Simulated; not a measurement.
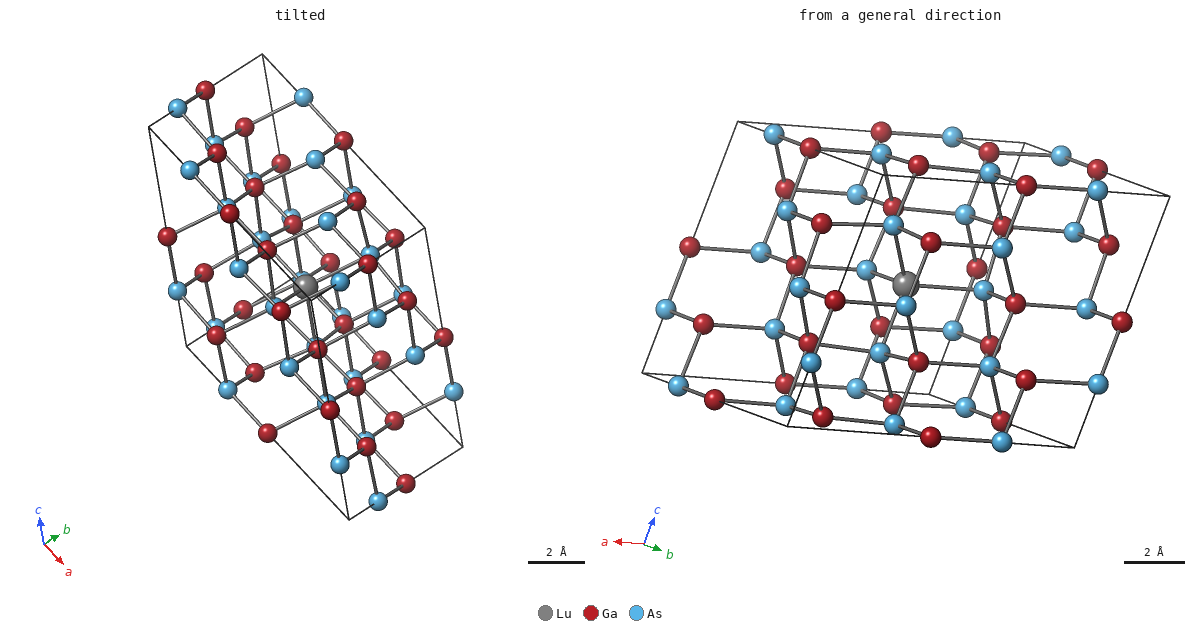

The crystal in a ball-and-stick representation, seen slightly off an axis and from a general direction. The parallelepiped is the supercell. The host is GaAs, in a cell of 32 sites, and the cell is neutral.

**Spot the defect.**

Lutetium on a gallium site (a substitutional impurity). It is bonded to four As in a tetrahedral arrangement at about 2.7 Å.

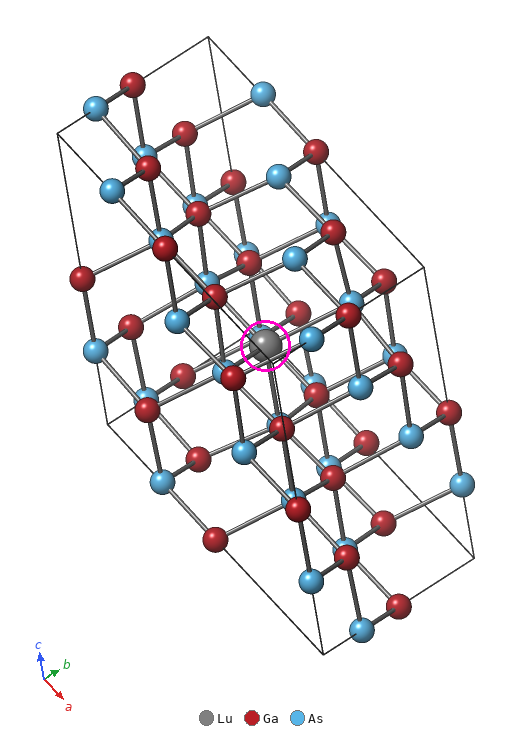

The same cell with a ring at the defect's site.

The atoms were relaxed in the host's cell with the program, DFT PBEsol, scalar-relativistic, plane waves, PAW.

The PBEsol relaxation behind this (32 atoms in its input) took 58 s of wall time on 8 threads of Arm Neoverse V1, with a peak memory of 2.3 GiB. The machine was shared, so the time is rough. The program was a development build.
